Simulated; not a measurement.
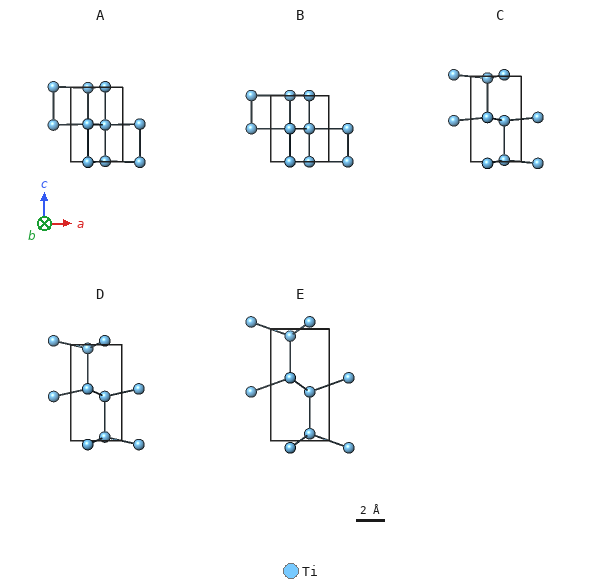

5 geometries from one relaxation of crystalline Ti (a generated structure, set up in P6_3/mmc), in shuffled order. Style: ball-and-stick. Shown: the cell of the calculation, along the b axis.

Case: Ge → Ti on all its sites, cell and atoms relaxed.

Computed with DFT r2SCAN, scalar-relativistic, plane waves, PAW. Set-up: plane-wave cutoff 500 eV; k-point mesh 12 × 12 × 6; occupations gaussian; smearing width 0.1 eV; no spin polarisation; cell and atoms relaxed; force threshold 0.01 eV/Å; at most 60 steps.

**Put them in the order of the run, from the start to the converged end.**

E, D, C, A, B. They are steps 0, 3, 5, 7, 14, at +6.626 eV per cell of the calculation, +3.743 eV per cell of the calculation, +2.397 eV per cell of the calculation, +0.939 eV per cell of the calculation relative to the last. The largest moves relative to the cell, 0.30 Å, are those of Ti atoms. Cell: a = b 4.855 → 4.798 Å (−1.2 %), c 8.024 → 4.754 Å (−40.7 %). Volume −42.1 %. Among the contacts that change: Ti–Ti 5.022 → 2.377 Å, Ti–Ti 3.001 → 2.377 Å, Ti–Ti 2.980 → 2.770 Å. New bonds form: Ti–Ti (5.02 → 2.38 Å). Among the angles between lasting bonds that change: Ti–Ti–Ti 109.8° → 90.0°, Ti–Ti–Ti 109.1° → 120.0°. The space group (tolerance 0.01 Å) goes from P6_3/mmc (No. 194) to P6/mmm (No. 191). After 12 accepted moves (14 points after the start) the energy has fallen by 6.626 eV per cell of the calculation. The largest force component goes from 0.11 to 0.00017 eV/Å. Pressure: −6.78 GPa at the start and −0.04 GPa at the end. The line search rejected the trial step at point 10 of the run, counted from 0. At 1 point the geometry stayed and the basis and grid were re-selected for the new cell (energy shift of 7.7 meV per cell of the calculation at most each time). Cost: 5.8 min on 1 thread of Intel(R) Xeon(R) 6975P-C (Granite Rapids), with other jobs on the host, peak memory 0.97 GiB.
